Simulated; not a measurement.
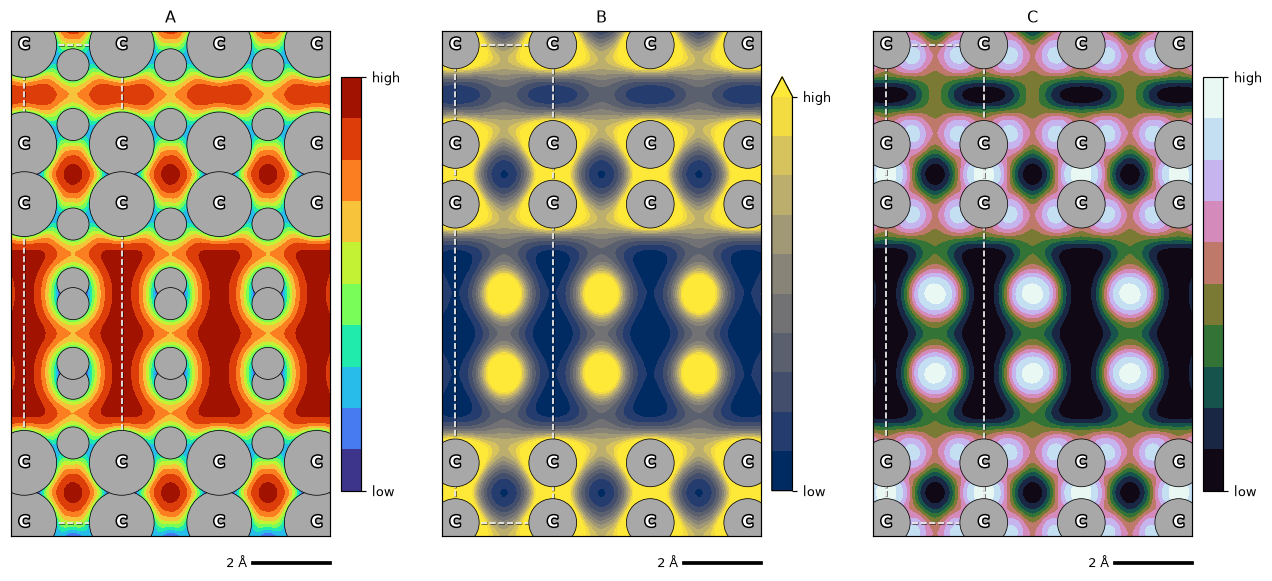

C: 3 fields on the (100) plane of the conventional cell, with unlabelled colour scales. Grey discs cover the atomic cores.

Space group P6₃/mmc; not relaxed (largest force 0.3 eV/Å); computed pressure about 3 GPa in this cell.

All numbers below come from Kohn-Sham DFT of a periodic cell, PBE, SPMS NC.

```yaml
crystal:
  lattice:
    - [2.52210, 0.00000, 0.00000]
    - [-1.26105, 2.18420, 0.00000]
    - [0.00000, 0.00000, 12.35570]
  atoms:
    - { symbol: C, position: [0.66667, 0.33333, 0.35417] }
    - { symbol: C, position: [0.33333, 0.66667, 0.85417] }
    - { symbol: C, position: [0.66667, 0.33333, 0.14583] }
    - { symbol: C, position: [0.33333, 0.66667, 0.64583] }
    - { symbol: C, position: [0.66667, 0.33333, 0.47917] }
    - { symbol: C, position: [0.33333, 0.66667, 0.97917] }
    - { symbol: C, position: [0.66667, 0.33333, 0.02083] }
    - { symbol: C, position: [0.33333, 0.66667, 0.52083] }
    - { symbol: C, position: [0.00000, 0.00000, 0.81250] }
    - { symbol: C, position: [0.00000, 0.00000, 0.31250] }
    - { symbol: C, position: [0.00000, 0.00000, 0.68750] }
    - { symbol: C, position: [0.00000, 0.00000, 0.18750] }
```

Match the panels to the quantities (electron localisation function, electrostatic potential energy of an electron and valence pseudo-density).

Answer. Panel A: electrostatic potential energy of an electron (low next to the atoms, rising into the space between them). Panel B: valence pseudo-density. Panel C: electron localisation function.

Run time: a run of the PBE band structure behind this (12 atoms in its input) needed 22 s of wall time on 4 threads of Arm Neoverse V1, with a peak memory of 1 GiB. Command: `dft run input.yaml --threads 4 --pin off --max-ram 11264MiB --backend cpu --events-out ev --progress --plain --runs-dir out`. The host was shared with other jobs. The program was a development build.
